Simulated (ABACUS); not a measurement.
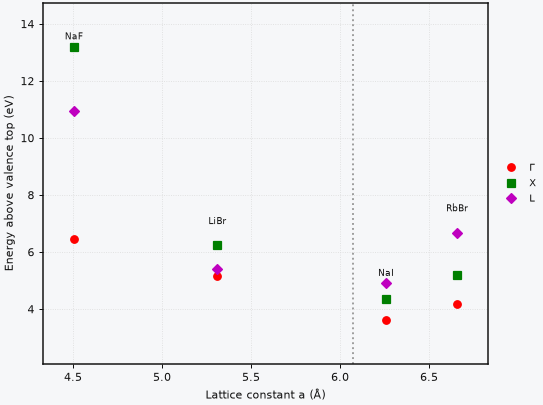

Lowest conduction level at each named k point, counted from the valence-band top at Γ, for five rocksalt crystals against the lattice constant, each in the cell that this method relaxed. All by ABACUS with LDA, without spin-orbit coupling, no moments; potentials: PseudoDojo NC SR 0.4.1 LDA stringent (NaF, KCl and NaI); PseudoDojo NC SR 0.4.1 LDA standard (LiBr); GBRV ultrasoft 1.5 LDA (RbBr).

```
compound  a (Å)  k mesh  Γ (eV)  X (eV)  L (eV)
     NaF  4.505   8×8×8    6.46   13.19   10.94
    LiBr  5.311   6×6×6    5.14    6.23    5.41
     NaI  6.259   6×6×6    3.62    4.34    4.90
    RbBr  6.658   6×6×6    4.17    5.19    6.68
```

> KCl (a = 6.074 Å, dotted line) is left out. Estimate its value at Γ.

A straight line through the other values at Γ gives 4.38 eV. The run gives 5.12 eV at Γ, 6.04 eV at X and 7.47 eV at L, so the line misses by 0.74 eV: a straight line in the lattice constant doesn't capture this level.

> With the valence top at Γ, which of these have their lowest conduction level there too?

NaF, LiBr, KCl, NaI and RbBr (direct among these points).

LDA, GGA and most meta-GGA functionals understate gaps. Spin-orbit coupling is left out, which matters for I and Br.

Timing: 5 timed runs behind this (inputs of 2 atoms) took 4.4 s to 2.4 min of wall time each (median 9 s), on 4 MPI ranks of various AMD EPYC and Intel Xeon processors. The hosts were shared, so the times are rough.
